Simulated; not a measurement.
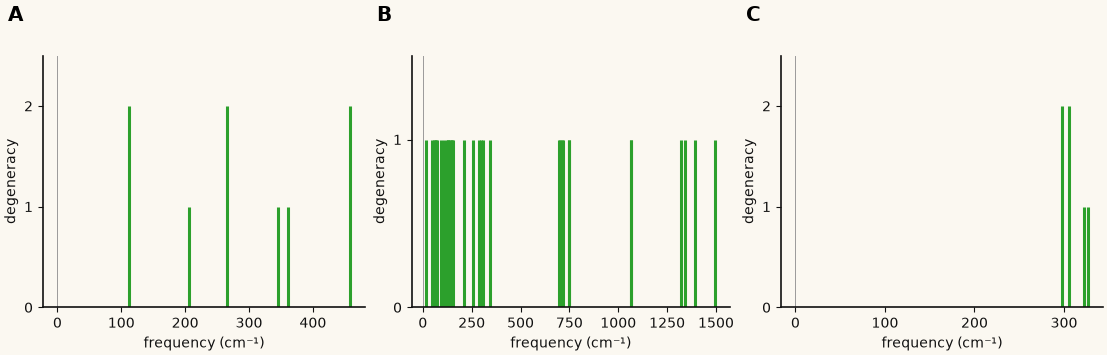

Each panel shows the zone-centre optical phonon frequencies (the three acoustic modes are left out) for one of these solids: Ag₂CO₃, P2_1/m (No. 11), 12.3 Å³/atom; PtS₂, P-3m1 (No. 164), 17.6 Å³/atom; SnO, P4/nmm (No. 129), 17.1 Å³/atom.

Computed with an electronic-structure code: harmonic phonon frequencies at the zone centre with atoms at rest in the given cell, without the long-range term of polar modes, the three translations left out, imaginary frequencies are negative; plane waves with PAW datasets, Γ-centred k mesh. Level: PBEsol, no spin polarisation.

**Match the panels to the solids.**

A is SnO (modes from 112.8 to 458.7 cm⁻¹); B is Ag₂CO₃ (modes from 17.3 to 1495.4 cm⁻¹); C is PtS₂ (modes from 297.7 to 327.2 cm⁻¹).

For Ag₂CO₃, limits of the calculation: a crossing between the sampled k points may be missed.

For PtS₂, limits of the calculation: a crossing between the sampled k points may be missed.

For SnO, limits of the calculation: metal sensitive to the k mesh.

Time and hardware: 3 timed runs behind this (PBEsol phonon) took 91 s to 24 min of wall time each, on 1 to 4 threads of Arm Neoverse V1 or Arm Neoverse V2. The hosts were shared, so the times are rough. The program was a development build.
